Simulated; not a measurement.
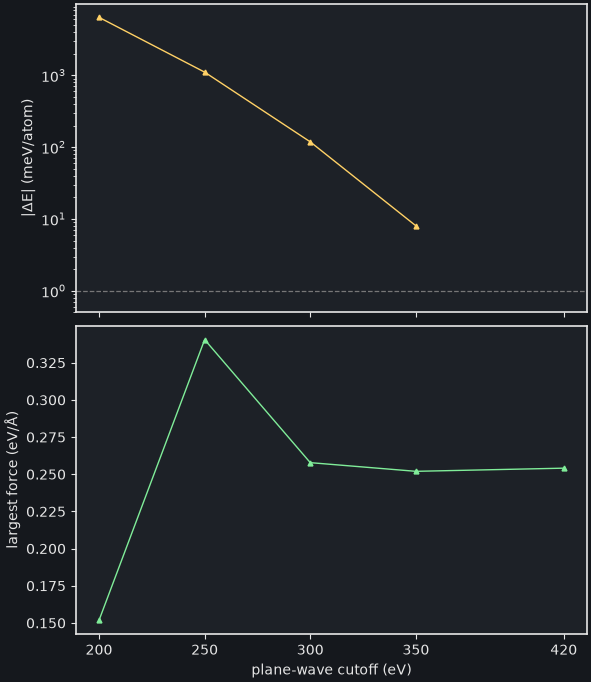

One cell, run at 5 values of the plane-wave cutoff (density cutoff scaled with it).
System: TiZn3 (P1, 4 atoms in the cell).
Method: DFT PBEsol, scalar-relativistic, plane waves, PAW; 8×8×8 k-mesh, Gaussian smearing of 0.1 eV.
ΔE is the free energy less its value at the largest setting, 420 eV.
Dashed lines or grey bands mark the tolerance: 1 meV/atom.
The atoms sit off their equilibrium sites.

Question: What is enough for the free energy to 1 meV/atom?

Answer: The free energy at the last setting but one, 350 eV, is still more than 1 meV/atom from the largest setting's value, so the scan doesn't show it converged. It is off by 6400 meV/atom at 200 eV, 120 meV/atom at 300 eV and 8 meV/atom at 350 eV (always above it). The smaller bases give higher energies, which fall towards the limit as the basis grows.

Question: And the largest force, to 0.005 eV/Å?

Answer: The largest force is within 0.005 eV/Å of the largest setting's value from 300 eV on. It is 0.152 eV/Å at 200 eV, 0.341 eV/Å at 250 eV and 0.254 eV/Å at 420 eV.

Run times: 5 timed runs behind this (PBEsol single point; inputs of 4 atoms) needed 17 to 44 s of wall time each (median 30 s), on 2 threads (processor not recorded). The program was a development build.
